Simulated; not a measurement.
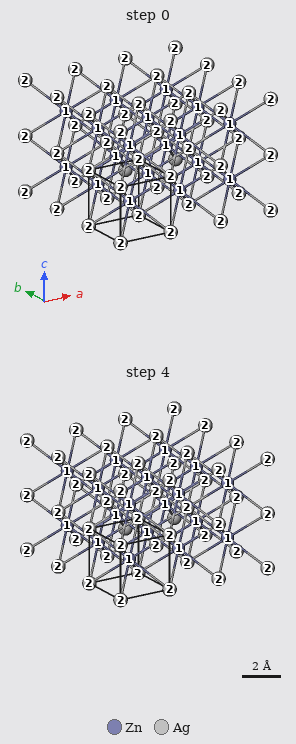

The structure of crystalline ZnAg (set up in Pm-3m) before (top) and after (bottom) a relaxation, at one scale.

The picture is a ball-and-stick view of the cell of the calculation, repeated 3 × 3 × 2 with one cell outlined, seen from a free direction.

Case: relaxed again under DFT PBEsol, scalar-relativistic, plane waves, PAW.

Theory: DFT PBEsol, scalar-relativistic, plane waves, PAW. (plane-wave cutoff 420 eV; k-point mesh 14 × 14 × 14; occupations gaussian; smearing width 0.1 eV; no spin polarisation; cell and atoms relaxed; force threshold 0.005 eV/Å; at most 50 steps)

> Summarise the run.

The atoms keep their places relative to the cell (all moves are under 0.005 Å). Cell: a = b = c 3.183 → 3.116 Å (−2.1 %). Volume −6.1 %. Near-neighbour distances that change, for instance: Zn1–Ag2 2.756 → 2.699 Å. The space group stays Pm-3m (No. 221). The energy falls by 40.5 meV per cell of the calculation in 3 accepted moves (4 points after the start). All forces vanish by symmetry, so only the cell relaxes. Pressure: −6.16 GPa at the start and 0.00 GPa at the end. At 1 point the geometry stayed and the basis and grid were re-selected for the new cell (energy shift of 0.9 meV per cell of the calculation at most each time). The run took of the order of 23 core-seconds on a shared host.
